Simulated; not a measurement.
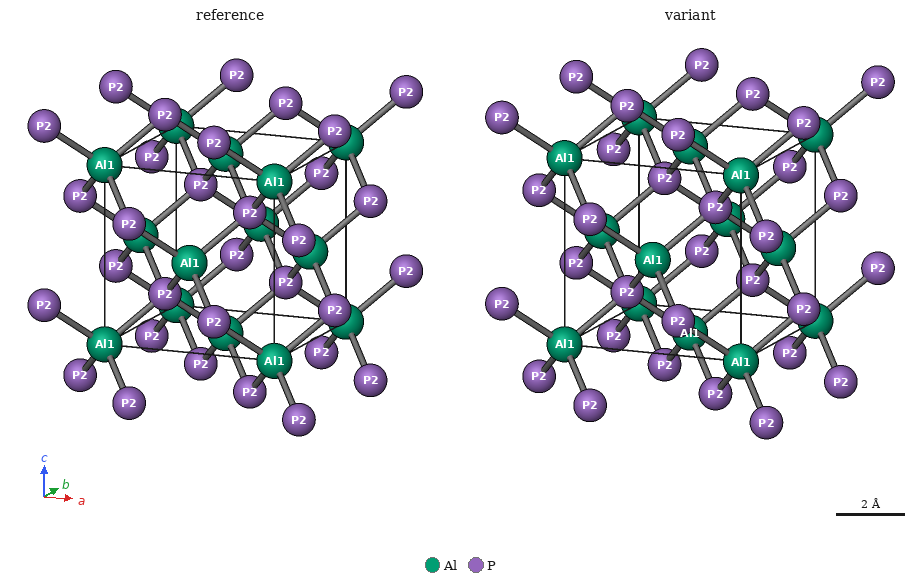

Left: a symmetric starting cell of AlP. Right: the same structure after one change, at the same scale. Style: ball-and-stick. Shown: the conventional cell (4 times the calculation's cell), slightly off an axis. Lengths and directions refer to the drawn axes.

These are results of an electronic-structure code, DFT r2SCAN, scalar-relativistic, plane waves, PAW, not measurements. Settings: plane-wave cutoff 500 eV; k-point mesh 8 × 8 × 8; occupations gaussian; smearing width 0.02 eV; no spin polarisation.

**Which change leads from the left to the right?**

All lengths are scaled by +3.9 % (volume +12.1 %), the atoms keeping their fractional coordinates. No relaxation follows. The starting cell wasn't computed here and needn't be at equilibrium, so the pressure needn't be due to the change alone.

**And its effect?**

The pressure is −7.3 GPa (not all of it need come from the change, since the unchanged cell can be under pressure at this level too). All forces vanish by symmetry. Near-neighbour distances before and after: Al–P 2.360 → 2.452 Å. The space group stays F-43m (No. 216).

Time and hardware: the r2SCAN single point behind this (2 atoms in its input) took 2.6 s (wall time) on one thread (processor not recorded). The program was a development build.
